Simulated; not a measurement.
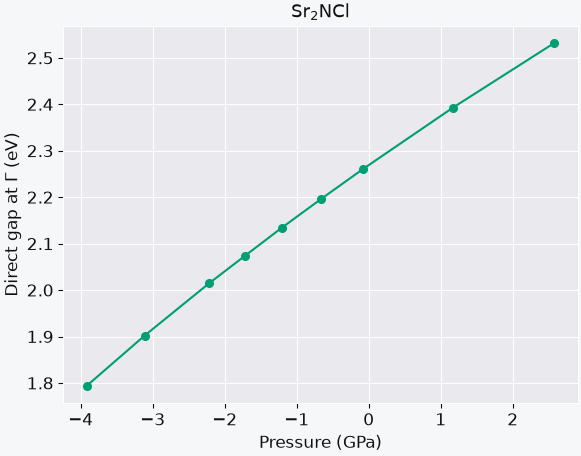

Direct gap at Γ.

System: Sr₂NCl, space group R-3m, 4 atoms in the primitive cell. The cell is scaled at fixed shape and fractional positions. At 22.81 Å³/atom, a = 3.889 Å, c = 20.898 Å (hexagonal axes). Level of theory: PBEsol, all-electron LAPW, no spin polarisation, no spin-orbit coupling, 9×9×9 k mesh, Fermi-Dirac smearing of 0.02 eV.

### How does this gap move from −3.9 GPa to 2.6 GPa?

Γ rises by 0.74 eV.

### What is the pressure coefficient?

A straight line through the points has a slope of +113 at Γ (meV per GPa).

The values:
```csv
pressure,Γ (eV),volume (Å³/atom)
−3.9 GPa,1.79,24.17
−3.1 GPa,1.90,23.72
−2.2 GPa,2.01,23.26
−1.7 GPa,2.07,23.03
−1.2 GPa,2.13,22.81
−0.7 GPa,2.20,22.58
−0.1 GPa,2.26,22.35
1.2 GPa,2.39,21.89
2.6 GPa,2.53,21.44
```

The smallest gap over all k points computed is 1.67, 1.76, 1.84, 1.84, 1.83, 1.82, 1.81, 1.78 and 1.75 eV in turn; it lies up to 0.78 eV under the lowest value plotted. LDA, GGA and most meta-GGA functionals understate gaps. A mesh with an odd division misses points of the zone boundary, where a smaller gap can lie.

Run times: 9 timed runs behind this (inputs of 4 atoms) took 34 s to 1.9 min of wall time each (median 71 s), on one thread of various Arm Neoverse and Intel Xeon processors. Launch command: `dft run input.yaml --threads 1 --pin off --max-ram 4096MiB --backend cpu --events-out ev --progress --plain --runs-dir out`. The hosts were shared with other jobs. The program was a development build.
